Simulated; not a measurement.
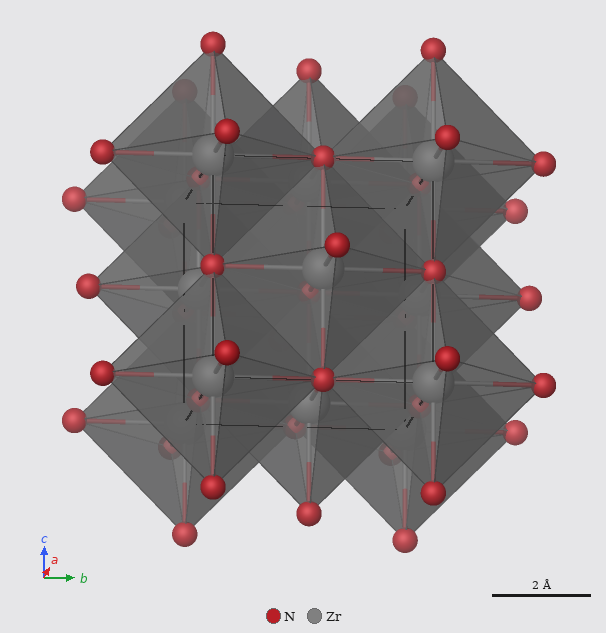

This polyhedral model is shown from a general direction. The frame is the drawn cell (a repeat of the simulation cell); atoms at its boundary are shown with their periodic copies. A few atoms beyond the faces are included.

ZrN, a = 4.57 Å, b = 4.57 Å, c = 4.66 Å, α = 90.00°, β = 90.00°, γ = 90.00°.

Level of theory and settings: DFT PBEsol, scalar-relativistic, plane waves, PAW, plane waves up to 420 eV, k-points about 0.13 Å⁻¹ apart, Gaussian smearing of 0.15 eV, no spin polarisation.

Question: Is the electronic structure metallic or gapped?

Answer: No gap: in this calculation bands cross the Fermi level.

Question: Give the pressure and its sign.

Answer: The computed pressure is -7.5 GPa (stretched: it would shrink). The stress isn't hydrostatic: its largest component is 12.5 GPa in size.

The initial geometry was a structure as deposited in the Crystallography Open Database. The cell was then strained or its atoms displaced on purpose. It went into a calculation with the program.

At this level of theory the cell isn't at rest (stretched, at -7 GPa), so its distances can differ from those at equilibrium, the more so the softer the solid.

The PBEsol single point behind this (2 atoms in its input) took 3.5 s (wall time) on one thread (processor not recorded). The program was a development build.
